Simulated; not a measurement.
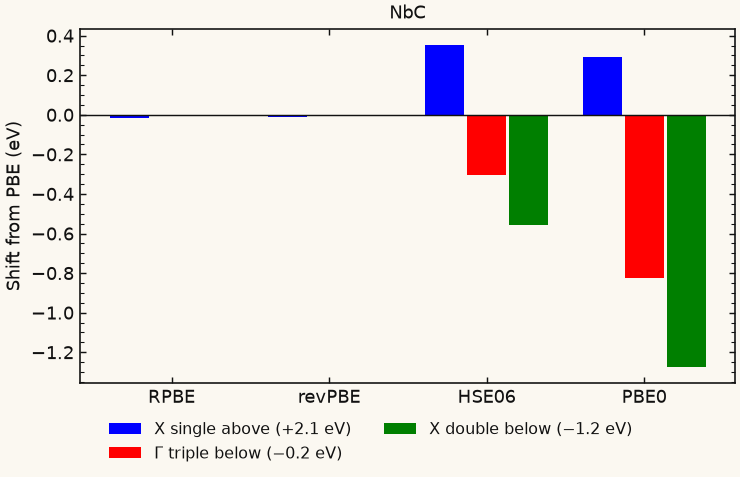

Levels near the Fermi level of rocksalt NbC, space group Fm-3m, 2 atoms in the primitive cell (cubic a = 4.469 Å), a metal, by five methods on one cell, as shifts from PBE. Each level is counted from the Fermi level of its run and named by k point, degeneracy (spin aside) and side; the legend gives its PBE energy.

**Which method departs most from PBE, and how?**

PBE0: it moves X single above by +0.29 eV, Γ triple below by −0.82 eV and X double below by −1.27 eV. Exact exchange pushes filled levels down from the Fermi level and so widens the occupied bands. At these levels the other methods stay within 0.56 eV of PBE.

```
method  X single above (eV)  Γ triple below (eV)  X double below (eV)
   PBE                 2.05                −0.16                −1.24
  RPBE                 2.04                −0.16                −1.25
revPBE                 2.04                −0.15                −1.25
 HSE06                 2.40                −0.46                −1.80
  PBE0                 2.35                −0.98                −2.52
```

Settings. PBE: built-in PAW, 10×10×10 k mesh, 420 eV cutoff, Fermi-Dirac smearing of 0.05 eV. RPBE: built-in PAW, 10×10×10 k mesh, 420 eV cutoff, Fermi-Dirac smearing of 0.05 eV. revPBE: built-in PAW, 10×10×10 k mesh, 420 eV cutoff, Fermi-Dirac smearing of 0.05 eV. HSE06: built-in PAW, 6×6×6 k mesh, 420 eV cutoff, Fermi-Dirac smearing of 0.05 eV. PBE0: built-in PAW, 8×8×8 k mesh, 420 eV cutoff, Fermi-Dirac smearing of 0.05 eV. No run carries moments or holds spin-orbit coupling.

RPBE, revPBE, HSE06 and PBE0: the PAW data sets were made with another functional. PBE, RPBE and revPBE: the k mesh is thin for a metal, so its Fermi level is uncertain. HSE06: the k mesh is coarse, so the values aren't converged, least of all with exact exchange. PBE0: the k mesh is thin for exact exchange. PBE0: unscreened exact exchange wrongly thins out the states at the Fermi level of a metal. The meshes or smearings differ, which moves the Fermi levels.

Wall times with 2 atoms in the input: RPBE band structure, 1 s on 2 threads; revPBE band structure, 1 s on 2 threads; PBE band structure, 1.9 s on one thread; PBE0 single point, 17 s on one NVIDIA H100 GPU, with 2 threads; HSE06 band structure, 1.9 min on 2 threads. They ran on 1 to 2 threads of various AMD EPYC, Arm Neoverse and Intel Xeon processors, plus one NVIDIA H100 GPU for one of the runs. Launch command of the longest: `dft run input.yaml --threads 2 --pin off --max-ram 5632MiB --backend cpu --events-out ev --progress --plain --runs-dir out`. The times give a sense of scale, and aren't a controlled comparison. The hosts were shared, and the program was a development build.
